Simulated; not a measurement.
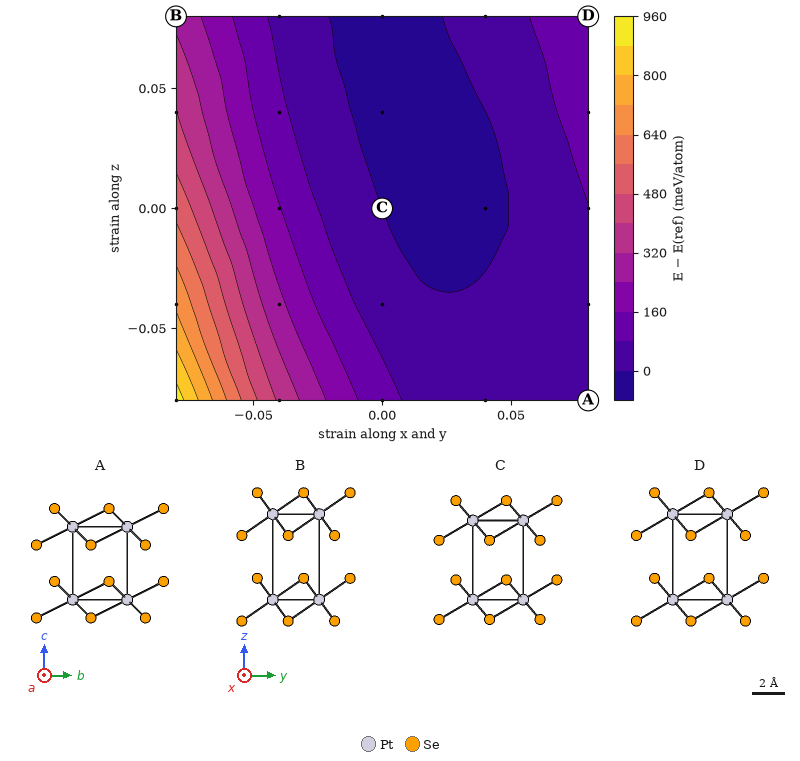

Energy scan for solid PtSe$_{2}$ (P-3m1), in which the cell is strained equally along x and y and separately along z, with the atoms kept at their fractional coordinates. x, y and z are the Cartesian axes of the input. The map is interpolated between the computed points (dots). The lettered frames are marked on it. The picture is a ball-and-stick view of the cell of the calculation, seen along the a axis.

Theory: DFT PBE, scalar-relativistic, plane waves, PAW. Set-up: plane-wave cutoff 420 eV; k-point mesh 12 × 12 × 10; occupations gaussian; smearing width 0.15 eV; no spin polarisation. Energies (free energies at the smearing named) are counted from the cell as listed in its source, which wasn't relaxed.

> Describe the energy landscape.

In pairs of (strain along x and y; strain along z): the lowest computed point lies at (0.000, 0.040) (−19 meV/atom), the highest at (−0.080, −0.080) (922 meV/atom). Not all of its neighbours on the grid were computed, so the minimum is only loosely bracketed. The valley is tilted: raising the in-plane strain is made harder by raising the strain along z. Over the ranges scanned the energy rises more along the first axis, the in-plane strain. The pressure runs from −12.5 GPa at (0.080, 0.080) to 71.9 GPa at (−0.080, −0.080). The frames lie at A (0.080, −0.080): 55 meV/atom, B (−0.080, 0.080): 301 meV/atom, C (0.000, 0.000): 0 meV/atom, D (0.080, 0.080): 163 meV/atom.

Limits of the set-up: without a dispersion correction the spacing of layers or molecules that only dispersion holds together is unreliable.

Run times: 23 of the runs behind this (PBE single point; inputs of 3 atoms) needed 5.3 to 14 s of wall time each (median 12 s), on one thread of AMD EPYC 9R45 (Zen 5) or Intel Xeon Platinum 8259CL (Skylake/Cascade Lake). Launch command: `dft run input.yaml --threads 1 --pin off --max-ram 2560MiB --backend cpu --events-out ev --progress --plain --runs-dir out`. The hosts were shared with other jobs. The program was a development build.
